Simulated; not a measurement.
HfC: equilibrium volume by level of theory

**What was measured.** The equilibrium volume of HfC (Fm-3m) is reported as 12.5 Å³/atom (a printed reference work). The runs below try to reproduce it.

Space group Fm-3m (No. 225). a = 4.650 Å, b = 4.650 Å, c = 4.650 Å, α = 90.00°, β = 90.00°, γ = 90.00°
| atom | site | symmetry | x | y | z |
| --- | --- | --- | --- | --- | --- |
| Hf | 4b | m-3m | 0.5000 | 0.0000 | 0.0000 |
| C | 4a | m-3m | 0.0000 | 0.0000 | 0.0000 |

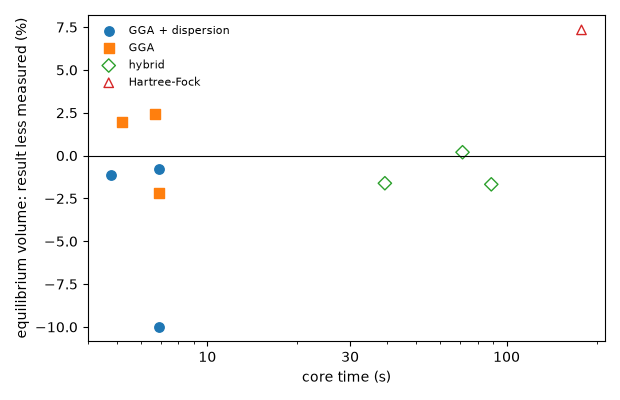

Miss against cost for the timed runs; open symbols mark coarse meshes.

```tsv
rung	level	program and potentials	cutoff (eV)	k mesh	smearing	core time	chip	equilibrium volume (Å³/atom)	miss	notes
GGA + dispersion	BLYP+D3(BJ)	unnamed code, built-in PAW	420	10 × 10 × 10	fermi-dirac 0.05	4.8 s	Intel Xeon Platinum 8488C Sapphire Rapids	12.36	-1.1 %	potentials made for PBE, which the program adapts in part
GGA	revPBE	unnamed code, built-in PAW	420	10 × 10 × 10	fermi-dirac 0.05	5.2 s	Intel Xeon Platinum 8488C Sapphire Rapids	12.74	+1.9 %	potentials made for PBE, which the program adapts in part
GGA	RPBE	unnamed code, built-in PAW	420	10 × 10 × 10	fermi-dirac 0.05	6.7 s	Arm Neoverse V1	12.80	+2.4 %	potentials made for PBE, which the program adapts in part
GGA + dispersion	RPBE+D3(BJ)	unnamed code, built-in PAW	420	10 × 10 × 10	fermi-dirac 0.05	6.9 s	Intel Xeon Platinum 8488C Sapphire Rapids	11.25	-10.0 %	potentials made for PBE, which the program adapts in part
GGA	PBEsol	unnamed code, built-in PAW	420	10 × 10 × 10	fermi-dirac 0.05	6.9 s	Arm Neoverse V1	12.23	-2.2 %	potentials made for PBE, which the program adapts in part
GGA + dispersion	RPBE+D4	unnamed code, built-in PAW	420	10 × 10 × 10	fermi-dirac 0.05	6.9 s	Intel Xeon Platinum 8488C Sapphire Rapids	12.40	-0.8 %	potentials made for PBE, which the program adapts in part
hybrid	HSEsol	unnamed code, built-in PAW	420	5 × 5 × 5	fermi-dirac 0.05	39 s	AMD EPYC 9R45 Zen 5	12.30	-1.6 %	coarse mesh; potentials made for PBE, which the program adapts in part
hybrid	PBE0	unnamed code, built-in PAW	420	5 × 5 × 5	fermi-dirac 0.05	71 s	Arm Neoverse V1	12.52	+0.2 %	coarse mesh; potentials made for PBE, which the program adapts in part
hybrid	PBEsol0	unnamed code, built-in PAW	420	5 × 5 × 5	fermi-dirac 0.05	89 s	Intel Xeon Platinum 8488C Sapphire Rapids	12.29	-1.7 %	coarse mesh; potentials made for PBE, which the program adapts in part
Hartree-Fock	HF	unnamed code, built-in PAW	420	5 × 5 × 5	fermi-dirac 0.05	3 min	Arm Neoverse V1	13.42	+7.4 %	coarse mesh; potentials made for PBE, which the program adapts in part
```

Times are single runs on shared hosts and different chips, so they are rough; meshes, cutoffs and the tasks' sizes weigh on the time. Task: relaxation of cell and atoms. All rows: no spin polarisation. Smearing widths are in eV. For a metal such meshes aren't converged. Meshes differ between rows, which moves values too. Meshes are those of the run's cell of 2 atoms unless a note names another. Relaxations stop with up to 0.15 GPa left, so their last digit isn't settled. Misses use the values as printed. Runs on faulty files, with rough fits or with known faults for this quantity aren't shown. No row holds spin-orbit coupling.

By rung: GGA + dispersion 11.25 to 12.40; GGA 12.23 to 12.80; hybrid on coarse meshes 12.29 to 12.52; Hartree-Fock on coarse meshes 13.42 (Å³/atom). Measured: 12.5 Å³/atom (a printed reference work). Closest, coarse meshes and atomic bases left aside, is RPBE+D4 (-0.8 %). The runs are for a static lattice, while measurements hold temperature and zero-point motion.
